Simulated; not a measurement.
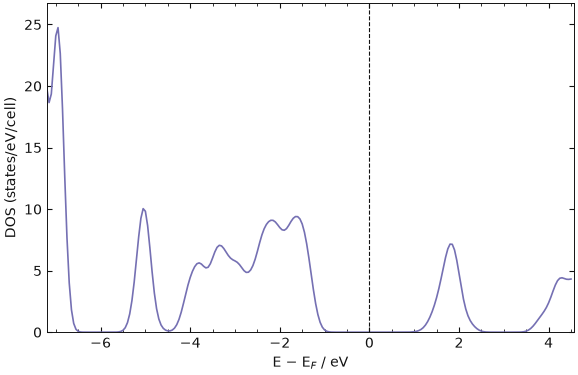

Density of states. Energies are counted from the Fermi level. The curve is built from the levels of the k mesh with Gaussians 0.3 eV wide, which also blur the band edges.

This input was run:

```
crystal:
  lattice:
    - [2.2752880593, -3.5984071395, 0.0]
    - [2.2752880593, 3.5984071395, 0.0]
    - [0.0, 0.0, 13.0702274526]
  atoms:
    - { symbol: Hg, position: [0.8421447605, 0.1578552395, 0.5005940624] }
    - { symbol: Hg, position: [0.1578552395, 0.8421447605, 0.0005940624] }
    - { symbol: I, position: [0.8890483613, 0.1109516387, 0.1387530237] }
    - { symbol: I, position: [0.1109516387, 0.8890483613, 0.6387530237] }
    - { symbol: Br, position: [0.583982248, 0.416017752, 0.3726519141] }
    - { symbol: Br, position: [0.416017752, 0.583982248, 0.8726519141] }
kpoints:
  mp_grid: { grid: [8, 8, 2] }
  band_path:
    path:
      - [0.0, 0.0, 0.0]
      - [0.5, -0.5, 0.0]
      - [0.6500478398, -0.3499521602, 0.0]
      - [0.3499521602, 0.3499521602, 0.0]
      - [0.0, 0.0, -0.5]
      - [0.3499521602, 0.3499521602, -0.5]
      - [0.6500478398, -0.3499521602, -0.5]
      - [0.5, -0.5, -0.5]
      - [0.5, 0.0, 0.0]
    npoints: 1
hamiltonian:
  xc: r2scan
  dispersion: rvv10
scf:
  occupations: { method: fermi_dirac, width: 0.03 }
  n_extra_bands: 5
output:
  forces: true
  stress: true
  eigenvalues: true
```

Command:
```bash
dft run input.yaml --threads 2 --pin off --max-ram 2211MiB --backend cpu --events-out ev --progress --plain --runs-dir out
```

### Metal or insulator, going by the density of states?

There is a gap; over the k points computed it is 2.35 eV.

### How wide is the upper valence band?

The upper group of valence states starts about 4.1 eV under the valence-band top (which lies at −1.2 eV on this axis), with a gap beneath it; it holds about 24 electrons a cell.

Spin-orbit coupling is left out, which matters for Hg and I.

The r2SCAN+rVV10 single point behind this (6 atoms in its input) needed 1.7 min of wall time on 2 threads of Intel Xeon at 2.5 GHz (Skylake/Cascade Lake), with a peak memory of 1.2 GiB. The host was shared, and the program was a development build.
